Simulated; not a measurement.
System: zincblende AlAs, space group F-43m (No. 216), 2 atoms in the primitive cell, in a cell relaxed beforehand; cubic a = 5.678 Å. Here the cell is stretched along z by ±0.5 %, with x and y held, and the atoms are carried along without relaxing. Level of theory: r2SCAN, built-in PAW set, no spin polarisation, no spin-orbit coupling, 8×8×8 k mesh, 500 eV cutoff.

Unstrained, the conduction levels that are followed lie 1.81 eV (X), 2.62 eV (L) and 2.63 eV (Γ) above the valence top at Γ.

**How will the band edges respond?**

For each 1 % of strain: +49 meV at X [001], −2 meV at X [100]/[010], −42 meV at L and −86 meV at Γ. For the X valleys E[001] − E[100] = Ξu (εzz − εxx), and the splitting is +52 meV for 1 %, so Ξu = 5.2 eV. The threefold valence top splits at 51 meV for each 1 % of strain; under tension the single level lies below the pair. With E(single) − E(pair) = 3b (εzz − εxx), b = −1.71 eV.

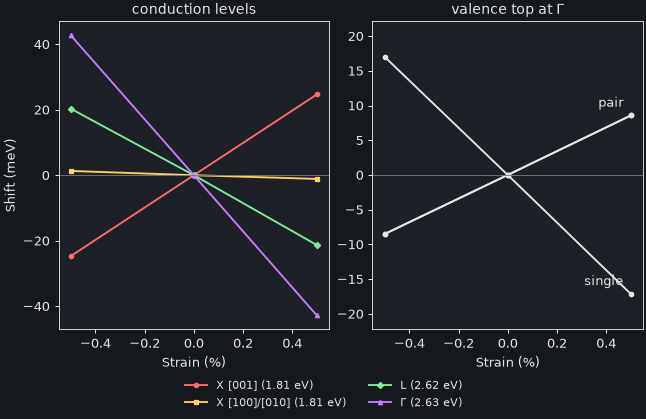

Shifts of the lowest conduction level at the points named, against the centre of the valence top at Γ (unstrained energies in the legend), and the splitting of that top about its centre. Directions are on the cubic axes.

Spin-orbit coupling is left out, which matters for As. The PAW data sets were made with another functional. LDA, GGA and most meta-GGA functionals understate gaps. Spin-orbit coupling, left out here, splits this threefold top even without strain.

Run times: 3 timed runs behind this (inputs of 2 atoms) took 5.9 to 11 s of wall time each, on one thread of Arm Neoverse V1. Launch command: `dft run input.yaml --threads 1 --pin off --max-ram 3072MiB --backend cpu --events-out ev --progress --plain --runs-dir out`. The hosts were shared with other jobs. The program was a development build.
